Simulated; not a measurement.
Geometry relaxation, with input and output: Li2CuO2 (part 1 of 2)

The run: geometry relaxation of Li2CuO2 (Immm, 5 atoms in the cell). Method and program: DFT PBE without spin polarisation, scalar-relativistic, plane waves, PAW, no spin polarisation.

The structure derives from an entry of the Crystallography Open Database. Figures and captions count atoms from 1; the log counts them from 0 in places.

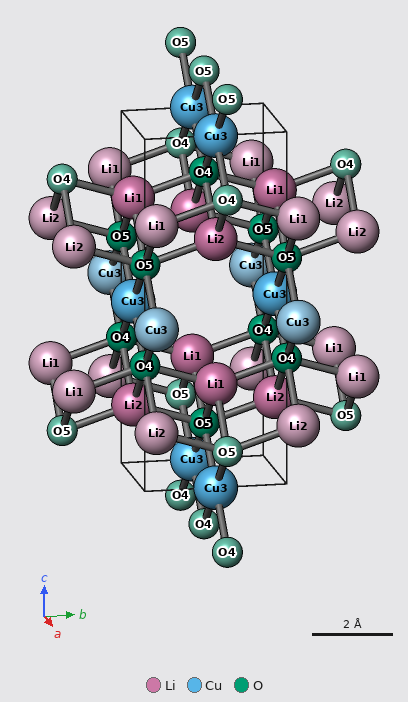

The starting structure (ball-and-stick view of the cell 2 times as large as that of the calculation, set on its symmetry axes, seen slightly off an axis; neighbours outside the cell are drawn fainter; atoms are numbered from 1 in the order of the input). Near neighbours in the crystal (not all of them lie inside the picture): Li has 4 O at 1.91 to 2.00 Å; Cu has 4 O at 1.95 Å; O has 2 Cu at 1.95 Å and 4 Li at 1.91 to 2.00 Å.

Input:
```yaml
crystal:
  lattice:
    - [-1.4438186145, 1.8242585866, 4.5863162447]
    - [1.4438186145, -1.8242585866, 4.5863162447]
    - [1.4438186145, 1.8242585866, -4.5863162447]
  atoms:
    - { symbol: Li, position: [0.7940770656, 0.2940770656, 0.5] }
    - { symbol: Li, position: [0.2059229344, 0.7059229344, 0.5] }
    - { symbol: Cu, position: [0.5, 0.0, 0.5] }
    - { symbol: O, position: [0.3569161801, 0.3569161801, 0.0] }
    - { symbol: O, position: [0.6430838199, 0.6430838199, 0.0] }
basis:
  ecutwfc: 420
  ecutrho_ratio: 4
kpoints:
  mp_grid: { grid: [12, 12, 12] }
hamiltonian:
  xc: pbe
scf:
  occupations: { method: gaussian, width: 0.05 }
output:
  forces: true
  stress: true
  eigenvalues: true
relax:
  f_tol: 0.01
  max_steps: 40
  cell: { stress_tol: 0.1, fix: [volume] }
```

Run on 2 threads of Intel Xeon @ 2.50GHz (Skylake/Cascade Lake), 189 GiB of memory available, shared host.

Launched with:
```bash
dft run input.yaml --threads 2 --pin off --max-ram 5120MiB --backend cpu --events-out ev --progress --plain --runs-dir out
```

Output:
```
basis.fft_grid_basis auto: the FFT boxes are laid along the combinations [[1, 0, 1], [0, 1, 1], [0, 0, 1]] of the cell's own vectors, 3.649, 2.888 and 5.143 Å long. The dense box has 25×20×36 points. Along the cell's own vectors, as sized, it would have 36×36×36, 2.59 times as many. Of the 8 symmetry operations that the crystal satisfies within crystal.symmetry.tolerance (time reversal apart; of a slab, those that keep its plane) the dense box along the cell's own vectors carries 8, and the one as laid loses 6 of those. basis.fft_grid_basis: typed keeps the cell's own vectors: state it where this run's energies or levels are differenced outside the engine with another run's, or held beside a run that keeps those vectors.
Engine: dft, x86_64-unknown-linux-gnu
Pseudopotentials: kind: paw
Pseudopotential: Li, paw, valence charge 3, recommended cutoff 420 eV (normal), Li.paw
Pseudopotential: Cu, paw, valence charge 19, recommended cutoff 420 eV (normal), Cu.paw
Pseudopotential: O, paw, valence charge 6, recommended cutoff 420 eV (normal), O.paw
Functional definition: PBE
  parameter kappa = 0.804
  parameter beta = 0.06672455060314922
  exchange = pbe_x(kappa = kappa, mu = beta*pi^2/3)
  correlation = pbe_c(beta = beta)
Crystal: 5 atoms, lattice volume = 48.320 Å³
Basis set: ecut = 420 eV, 933 PW (Γ), FFT grids on a1+a3, a2+a3, a3, exchange–correlation on 50×40×72 points (8 copies of the dense FFT grid, shifted against one another)
Bands: 24, of which v1, the nominal top of the filled ones, is band 19 counted from 1 (18 counted from 0)
Symmetry: 8 space group operations
Space group: Immm (ITA 71), of the structure as read, at distance tolerance 3.6e-5 Å
k-points: 280 of 1728
Non-local potential: Li, projectors of the file, l = 0: 3, l = 1: 2, l = 2: 1
Non-local potential: Cu, projectors of the file, l = 0: 3, l = 1: 2, l = 2: 3, l = 3: 1
Non-local potential: O, projectors of the file, l = 0: 2, l = 1: 2, l = 2: 1
PAW form: soft (Blöchl's): semilocal exchange-correlation on the pseudo side does not see the compensation charge
PAW one-centre angular grid: Li, 110 points (default); XC on 64 Gauss nodes
PAW one-centre angular grid: Cu, 590 points (default); XC on 64 Gauss nodes
PAW one-centre angular grid: O, 110 points (default); XC on 64 Gauss nodes
Initial density: superposition of atomic densities (neutral atoms: chi_scale 0, normalization atom), corrected by the library's trained network
Initial wavefunctions: pseudopotential atomic-orbital guess
Functional: x = pbe(κ = 0.804, μ = 0.2195149727645171), c = pbe(β = 0.06672455060314922)
SCF iter   1: F=—  HF=-8171.254244 eV  |F-HF|=—  |Δ(HF+E_count)|=         —  Δρ=7.57e-3  dr2=1.67e-2  ethr=1.77e-3  ⟨swp⟩=5.9  Hψ=26738  notcnv=0
preconditioner: auto → LDOS  [metal: Δε(μ)=0.002 eV  Ē_g=12.765 eV  σ=0.050 eV  W_gap=0.03  n_scr=10 (ndim 8)  ℏωp=26.7 eV  f_vac=0.077  D(μ)=3.77/eV (n_scr^D=38)  β→1.0]
SCF iter   2: F=—  HF=-8171.252839 eV  |F-HF|=—  |Δ(HF+E_count)|=   1.41e-3  Δρ=3.94e-3  dr2=5.24e-3  ethr=4.50e-5  ⟨swp⟩=2.2  Hψ=12413  notcnv=0  defer=312
SCF iter   3: F=—  HF=-8171.252718 eV  |F-HF|=—  |Δ(HF+E_count)|=   1.21e-4  Δρ=3.82e-3  dr2=5.56e-3  ethr=1.42e-5  ⟨swp⟩=1.0  Hψ=6397  notcnv=0  defer=312
SCF iter   4: F=—  HF=-8171.251962 eV  |F-HF|=—  |Δ(HF+E_count)|=   7.56e-4  Δρ=1.02e-3  dr2=3.83e-4  ethr=1.42e-5  ⟨swp⟩=2.0  Hψ=7654  notcnv=0  defer=312
SCF iter   5: F=—  HF=-8171.252071 eV  |F-HF|=—  |Δ(HF+E_count)|=   1.09e-4  Δρ=1.37e-3  dr2=5.05e-4  ethr=1.04e-6  ⟨swp⟩=2.0  Hψ=11591  notcnv=0  defer=312
SCF iter   6: F=—  HF=-8171.251954 eV  |F-HF|=—  |Δ(HF+E_count)|=   1.17e-4  Δρ=2.62e-4  dr2=3.01e-5  ethr=1.04e-6  ⟨swp⟩=2.0  Hψ=9303  notcnv=0  defer=312
SCF iter   7: F=—  HF=-8171.251834 eV  |F-HF|=—  |Δ(HF+E_count)|=   1.20e-4  Δρ=5.65e-5  dr2=1.05e-6  ethr=8.14e-8  ⟨swp⟩=2.5  Hψ=9431  notcnv=0  defer=312
SCF iter   8: F=-8171.251834 eV  HF=-8171.251834 eV  |F-HF|=7.23e-8  |Δ(HF+E_count)|=   8.47e-8  Δρ=1.61e-5  dr2=8.25e-8  ethr=2.70e-10  ⟨swp⟩=6.0  Hψ=28763  notcnv=0
SCF 1 converged in 8 iterations: F = -8171.251834 eV  dr2 = 8.25e-8
  greatest PAW one-centre occupation: 1.000 electrons in one spin orbital (limit 2), on the Cu atom at site 2 (counted from 0), in its partial waves of l = 0
relax step   1: F+E_penalty+E_count = -8171.25183392 eV  Δ(F+E_penalty+E_count) = +0.000e0 eV  max|allowed force component| = 9.804e-2 eV/Å  Δτ_max = 0.0000 Å  P = +4.220 GPa  Ω = 48.320 Å³  fix = [volume]  reactions: volume +4.220 GPa  (8 SCF iters, dr2 threshold 1.00e-7 eV, accepted)
Initial density: handed on by an earlier stage of this run
Initial wavefunctions: those handed on with the density
iter 1 solved again at ethr=8.38e-8 eV; its pass at ethr=3.10e-3 eV (dr2=3.10e-5 eV) is discarded
SCF iter   1: F=—  HF=-8171.252611 eV  |F-HF|=—  |Δ(HF+E_count)|=         —  Δρ=3.45e-4  dr2=3.42e-5  ethr=8.38e-8  ⟨swp⟩=2.0  Hψ=32143  notcnv=0
preconditioner: auto → LDOS  [metal: Δε(μ)=0.001 eV  Ē_g=12.745 eV  σ=0.050 eV  W_gap=0.02  n_scr=10 (ndim 8)  ℏωp=26.7 eV  f_vac=0.078  D(μ)=3.77/eV (n_scr^D=38)  β→1.0]
SCF iter   2: F=—  HF=-8171.252498 eV  |F-HF|=—  |Δ(HF+E_count)|=   1.13e-4  Δρ=3.13e-4  dr2=2.94e-5  ethr=8.38e-8  ⟨swp⟩=2.0  Hψ=10082  notcnv=0
SCF iter   3: F=—  HF=-8171.252494 eV  |F-HF|=—  |Δ(HF+E_count)|=   3.45e-6  Δρ=1.77e-4  dr2=1.33e-5  ethr=7.95e-8  ⟨swp⟩=2.1  Hψ=9376  notcnv=0
SCF iter   4: F=—  HF=-8171.252495 eV  |F-HF|=—  |Δ(HF+E_count)|=   1.09e-6  Δρ=2.38e-4  dr2=1.76e-5  ethr=3.59e-8  ⟨swp⟩=2.1  Hψ=9489  notcnv=0
SCF iter   5: F=—  HF=-8171.252492 eV  |F-HF|=—  |Δ(HF+E_count)|=   2.95e-6  Δρ=7.32e-5  dr2=1.79e-6  ethr=3.59e-8  ⟨swp⟩=2.0  Hψ=7929  notcnv=0
SCF iter   6: F=-8171.252492 eV  HF=-8171.252492 eV  |F-HF|=2.66e-7  |Δ(HF+E_count)|=   1.10e-7  Δρ=3.02e-5  dr2=3.56e-7  ethr=1.35e-9  ⟨swp⟩=2.9  Hψ=22125  notcnv=0
SCF 2 converged in 6 iterations: F = -8171.252492 eV  dr2 = 3.56e-7
relax step   2: F+E_penalty+E_count = -8171.25249200 eV  Δ(F+E_penalty+E_count) = -6.581e-4 eV  max|allowed force component| = 5.512e-2 eV/Å  Δτ_max = 0.0017 Å  P = +4.091 GPa  Ω = 48.320 Å³  energy of the carried Pulay correction = -2.771e-17 eV  fix = [volume]  reactions: volume +4.091 GPa  (6 SCF iters, dr2 threshold 5.00e-7 eV, accepted)
Basis set: ecut = 420 eV, 937 PW (Γ), FFT grids on a1+a3, a2+a3, a3, exchange–correlation on 50×40×72 points (8 copies of the dense FFT grid, shifted against one another)
iter 1 solved again at ethr=2.45e-7 eV; its pass at ethr=3.10e-3 eV (dr2=9.08e-5 eV) is discarded
SCF iter   1: F=—  HF=-8171.253062 eV  |F-HF|=—  |Δ(HF+E_count)|=         —  Δρ=5.61e-4  dr2=1.04e-4  ethr=2.45e-7  ⟨swp⟩=2.0  Hψ=32176  notcnv=0
preconditioner: auto → LDOS  [metal: Δε(μ)=0.003 eV  Ē_g=12.741 eV  σ=0.050 eV  W_gap=0.04  n_scr=10 (ndim 8)  ℏωp=26.7 eV  f_vac=0.077  D(μ)=3.75/eV (n_scr^D=38)  β→1.0]
SCF iter   2: F=—  HF=-8171.252944 eV  |F-HF|=—  |Δ(HF+E_count)|=   1.18e-4  Δρ=5.58e-4  dr2=9.52e-5  ethr=2.45e-7  ⟨swp⟩=2.0  Hψ=10163  notcnv=0
SCF iter   3: F=—  HF=-8171.252932 eV  |F-HF|=—  |Δ(HF+E_count)|=   1.19e-5  Δρ=2.91e-4  dr2=3.90e-5  ethr=2.45e-7  ⟨swp⟩=2.0  Hψ=9258  notcnv=0
SCF iter   4: F=—  HF=-8171.252937 eV  |F-HF|=—  |Δ(HF+E_count)|=   5.05e-6  Δρ=4.42e-4  dr2=5.99e-5  ethr=1.05e-7  ⟨swp⟩=2.0  Hψ=10693  notcnv=0
SCF iter   5: F=—  HF=-8171.252926 eV  |F-HF|=—  |Δ(HF+E_count)|=   1.12e-5  Δρ=7.63e-5  dr2=1.44e-6  ethr=1.05e-7  ⟨swp⟩=2.1  Hψ=8532  notcnv=0
SCF iter   6: F=-8171.252926 eV  HF=-8171.252926 eV  |F-HF|=4.63e-8  |Δ(HF+E_count)|=   1.25e-7  Δρ=1.52e-5  dr2=6.52e-8  ethr=1.35e-9  ⟨swp⟩=5.0  Hψ=27298  notcnv=0
SCF 3 converged in 6 iterations: F = -8171.252926 eV  dr2 = 6.52e-8
relax step   3: F+E_penalty+E_count = -8171.25292601 eV  Δ(F+E_penalty+E_count) = -4.340e-4 eV  max|allowed force component| = 4.954e-3 eV/Å  Δτ_max = 0.0017 Å  P = +3.887 GPa  Ω = 48.320 Å³  energy of the carried Pulay correction = +5.543e-17 eV  fix = [volume]  reactions: volume +3.887 GPa  (6 SCF iters, dr2 threshold 5.00e-7 eV, accepted)
Initial wavefunctions: pseudopotential atomic-orbital guess (no wavefunctions were taken with the density)
iter 1 solved again at ethr=6.72e-8 eV; its pass at ethr=3.10e-3 eV (dr2=2.49e-5 eV) is discarded
SCF iter   1: F=—  HF=-8171.252856 eV  |F-HF|=—  |Δ(HF+E_count)|=         —  Δρ=1.37e-4  dr2=3.45e-7  ethr=6.72e-8  ⟨swp⟩=3.1  Hψ=44353  notcnv=0
preconditioner: auto → LDOS  [metal: Δε(μ)=0.003 eV  Ē_g=12.742 eV  σ=0.050 eV  W_gap=0.04  n_scr=10 (ndim 8)  ℏωp=26.7 eV  f_vac=0.077  D(μ)=3.76/eV (n_scr^D=38)  β→1.0]
SCF iter   2: F=—  HF=-8171.252873 eV  |F-HF|=—  |Δ(HF+E_count)|=   1.71e-5  Δρ=1.06e-5  dr2=2.98e-8  ethr=9.31e-10  ⟨swp⟩=2.0  Hψ=10783  notcnv=0
SCF iter   3: F=—  HF=-8171.252873 eV  |F-HF|=—  |Δ(HF+E_count)|=   1.06e-8  Δρ=6.98e-6  dr2=1.35e-8  ethr=8.05e-11  ⟨swp⟩=2.0  Hψ=10220  notcnv=0
SCF iter   4: F=—  HF=-8171.252873 eV  |F-HF|=—  |Δ(HF+E_count)|=   2.44e-9  Δρ=1.81e-6  dr2=1.67e-9  ethr=3.64e-11  ⟨swp⟩=2.0  Hψ=9572  notcnv=0
SCF iter   5: F=—  HF=-8171.252873 eV  |F-HF|=—  |Δ(HF+E_count)|=   1.19e-9  Δρ=3.59e-6  dr2=4.49e-9  ethr=4.50e-12  ⟨swp⟩=2.0  Hψ=11842  notcnv=0  recentre
SCF iter   6: F=—  HF=-8171.252873 eV  |F-HF|=—  |Δ(HF+E_count)|=  4.79e-10  Δρ=2.49e-6  dr2=2.28e-9  ethr=4.50e-12  ⟨swp⟩=2.1  Hψ=7982  notcnv=0
SCF iter   7: F=—  HF=-8171.252873 eV  |F-HF|=—  |Δ(HF+E_count)|=   1.67e-9  Δρ=2.02e-6  dr2=1.62e-9  ethr=4.50e-12  ⟨swp⟩=1.0  Hψ=6720  notcnv=0
SCF iter   8: F=—  HF=-8171.252873 eV  |F-HF|=—  |Δ(HF+E_count)|=  1.25e-10  Δρ=8.63e-7  dr2=2.89e-10  ethr=4.37e-12  ⟨swp⟩=1.0  Hψ=6720  notcnv=0
SCF iter   9: F=-8171.252873 eV  HF=-8171.252873 eV  |F-HF|=1.09e-11  |Δ(HF+E_count)|=  2.55e-11  Δρ=1.68e-7  dr2=1.02e-11  ethr=1.00e-12  ⟨swp⟩=3.9  Hψ=19036  notcnv=0
SCF 4 converged in 9 iterations: F = -8171.252873 eV  dr2 = 1.02e-11
relax step   4: F+E_penalty+E_count = -8171.25287343 eV  Δ(F+E_penalty+E_count) = +5.259e-5 eV  max|allowed force component| = 4.938e-3 eV/Å  Δτ_max = 0.0000 Å  P = +3.888 GPa  Ω = 48.320 Å³  fix = [volume]  reactions: volume +3.888 GPa  stress off target by 6.22e-2 GPa on what of the cell is left free  SCF on the basis re-selected at this cell (its energy is not comparable with the rows above)  (9 SCF iters)
```

Timing: the run behind this (5 atoms in its input) took 84 s on 2 threads of Intel Xeon at 2.5 GHz (Skylake/Cascade Lake). The machine was shared, and the program was a development build.
